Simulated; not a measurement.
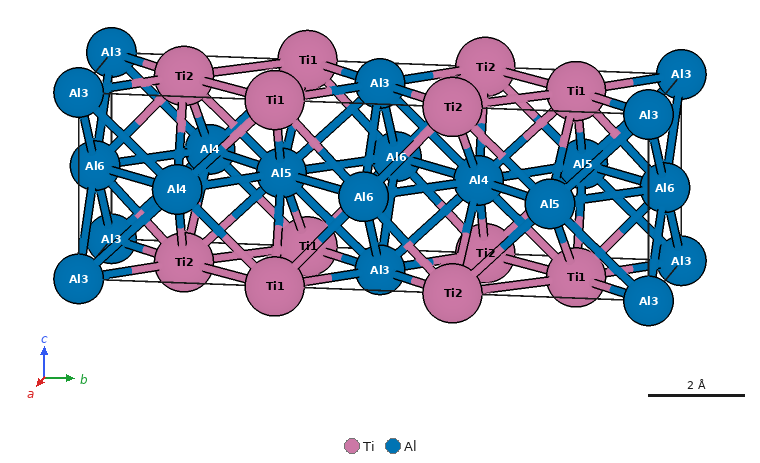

The structure (ball-and-stick view of the cell 2 times as large as that of the calculation, set on its symmetry axes, seen slightly off an axis; atoms are numbered from 1 in the order of the input). Near neighbours in the crystal (not all of them lie inside the picture): Ti has 10 Al at 2.73 to 2.89 Å and 2 Ti at 3.01 Å; Al has 8 Al at 2.81 to 2.90 Å and 4 Ti at 2.73 to 2.76 Å; Al has 6 Al at 2.72 to 2.90 Å and 6 Ti at 2.82 to 2.89 Å.

**Mending a single-point calculation on TiAl$_{2}$**

System: TiAl$_{2}$ (Cmmm, 6 atoms in the cell).
Method of the first run: DFT, PBE, plane waves, PAW, Ueff = 4 eV on Ti f.

The structure derives from an entry of the Crystallography Open Database. Text and figures count atoms from 1; the logs count them from 0 in places.

**Input file, the first run**
```yaml
crystal:
  lattice:
    - [3.9332707215, 0.0, 0.0]
    - [0.0, 4.0077470614, 0.0]
    - [1.9666353608, 0.0, 6.0747359929]
  atoms:
    - { symbol: Ti, position: [0.6560194578, 0.0, 0.6879610845] }
    - { symbol: Ti, position: [0.3439805422, 0.0, 0.3120389155] }
    - { symbol: Al, position: [0.0, 0.0, 0.0] }
    - { symbol: Al, position: [0.8270919798, 0.5, 0.3458160404] }
    - { symbol: Al, position: [0.1729080202, 0.5, 0.6541839596] }
    - { symbol: Al, position: [0.5, 0.5, 0.0] }
basis:
  ecutwfc: 420
kpoints:
  mp_grid: { grid: [9, 9, 6] }
hamiltonian:
  xc: pbe
  hubbard: { sites: [{ species: Ti, l: f, u_eff: 4.0 }] }
scf:
  occupations: { method: gaussian, width: 0.1 }
  max_iter: 60
output:
  forces: true
  eigenvalues: true
  stress: true
```

Command:
```bash
dft run input.yaml --threads 1 --pin off --max-ram 2560MiB --backend cpu --events-out ev --progress --plain --runs-dir out
```

Hardware: 1 thread of Arm Neoverse V1, 24 GiB of memory available, shared host.

**Output (the first run)**
```
Error: inconsistent input (hamiltonian.hubbard.sites[].l, hamiltonian.hubbard.sites[].shell): the file of Ti doesn't list 4f, and it can't be added: PBE doesn't bind the shell 4f of the free atom, whose level lies at +1.05 eV. Type an atom or ion with it (hamiltonian.pseudopotentials.projection_atoms), take another file or name another shell
```

What went wrong, and how is the input to be mended?

Answer. The input was spoiled on purpose: a U on a shell that isn't there (`hamiltonian.hubbard`). The program refused the input: “inconsistent input (hamiltonian.hubbard.sites[].l, hamiltonian.hubbard.sites[].shell): the file of Ti doesn't list 4f, and it can't be added: PBE doesn't bind the shell 4f of the free atom, whose level lies at +1.05 eV …”

A run of the same system that converges differs from this input as follows (lines with − go, lines with + come):
```diff
-  hubbard: { sites: [{ species: Ti, l: f, u_eff: 4.0 }] }
-  max_iter: 60
```

**Output, shortened to warnings, some set-up lines, iterations and results (the second run)**
```
Warning: crystal.symmetry: narrowed to the stabiliser of the k-point mesh — unitary ops 8 → 4; excluded 4 operations that carry a point of the 9×9×6 mesh (shift [0, 0, 0]) off the mesh (the run samples exactly the mesh kpoints.mp_grid names, as under crystal.symmetry.detect: false, and its converged state has the mesh's symmetry, not the crystal's; ε∞, the Born charges and the force constants of …
Basis set: ecut = 420 eV, 1903 PW (Γ), exchange–correlation on 54×54×90 points (8 copies of the dense FFT grid, shifted against one another)
Symmetry: 4 space group operations
k-points: 140 of 486
Initial density: superposition of atomic densities (neutral atoms: chi_scale 0, normalization atom), corrected by the library's trained network
[...]
SCF iter   1: F=—  HF=-7151.916345 eV  |F-HF|=—  |Δ(HF+E_count)|=         —  Δρ=2.66e-3  dr2=6.69e-3  ethr=1.77e-3  ⟨swp⟩=6.2  Hψ=17061  notcnv=0
SCF iter   2: F=—  HF=-7151.915563 eV  |F-HF|=—  |Δ(HF+E_count)|=   7.81e-4  Δρ=1.38e-3  dr2=1.60e-3  ethr=1.86e-5  ⟨swp⟩=1.0  Hψ=4485  notcnv=0
SCF iter   3: F=—  HF=-7151.915471 eV  |F-HF|=—  |Δ(HF+E_count)|=   9.22e-5  Δρ=3.24e-4  dr2=1.63e-4  ethr=4.45e-6  ⟨swp⟩=2.5  Hψ=5320  notcnv=0
SCF iter   4: F=—  HF=-7151.915446 eV  |F-HF|=—  |Δ(HF+E_count)|=   2.51e-5  Δρ=7.45e-5  dr2=7.91e-6  ethr=4.52e-7  ⟨swp⟩=2.0  Hψ=4149  notcnv=0
SCF iter   5: F=—  HF=-7151.915614 eV  |F-HF|=—  |Δ(HF+E_count)|=   1.68e-4  Δρ=1.91e-5  dr2=3.23e-7  ethr=2.20e-8  ⟨swp⟩=2.0  Hψ=4548  notcnv=0
SCF iter   6: F=-7151.915614 eV  HF=-7151.915614 eV  |F-HF|=5.38e-9  |Δ(HF+E_count)|=   2.07e-8  Δρ=3.94e-6  dr2=1.43e-8  ethr=2.78e-10  ⟨swp⟩=7.4  Hψ=13762  notcnv=0
SCF 1 converged in 6 iterations: F = -7151.915614 eV  dr2 = 1.43e-8
SCF converged after 6 iterations
Free energy (F): -7151.915614 eV
Harris-Foulkes:  -7151.915614 eV  (|F-HF|=5.38e-9)
Internal energy: -7151.902423 eV  (E = F + TS)
E sigma→0 (E₀):  -7151.909018 eV
Entropy (-TS):   -0.013191 eV (-2.198 meV/atom)
Fermi energy:    10.250070 eV
--- Per-component energies (eV) ---
  E_band       = -321.697167
  E_kinetic    = 640.052573
  E_local      = -2343.866446  (includes V_loc(G=0)·N_el)
  E_nonlocal   = 59.439760
  E_hartree    = 1021.713715
  E_xc         = -355.825993
  E_vxc        = -362.305920  (∫ρ·V_xc dr)
  E_paw        = -3966.320775  (= ΣΔE_a)
  E_vpaw       = -358.442560  (= ΣTr[D̂ρ^β])
  E_aug_tail   = 0.000236  (compensation charges beyond the density's cutoff)
  E_ewald      = -2207.095493
  E_smearing   = -0.013191  (= −TS)
  E_closure    = 0.000000  (closes the sum)
  Σ components = -7151.915614   (vs F -7151.915614, Δ=0.00e0)
--- Forces (eV/Å), atoms counted from 1 ---
  atom   1  Ti     0.00231875     0.00000000    -0.00109799
  atom   2  Ti    -0.00231875     0.00000000     0.00109799
  atom   3  Al     0.00000000     0.00000000     0.00000000
  atom   4  Al     0.00027765     0.00000000    -0.00745513
  atom   5  Al    -0.00027765     0.00000000     0.00745513
  atom   6  Al     0.00000000     0.00000000     0.00000000
  max |Σ_I F_I| component: 0.00e0 eV/Å
--- Stress (GPa, compression-positive) ---
        0.024125       0.000000       0.000849
        0.000000       0.004007       0.000000
        0.000849       0.000000       0.025785
  P = ⅓ Tr σ = 0.0180 GPa (0.180 kbar)
```

**The two runs side by side**

```csv
quantity,the first run,the second run
outcome,refused,converged
free energy per atom (eV),–,−1191.9859
gap on the mesh (eV),–,0.00
pressure (GPa),–,0.02
volume per atom (Å³),–,15.96
largest force (eV/Å),–,0.007
SCF iterations,–,6
irreducible k-points,–,140
plane waves at Γ,–,1903
```

Notes on the second run: Warnings of the run: the k-point mesh lowers the symmetry that the run can use.
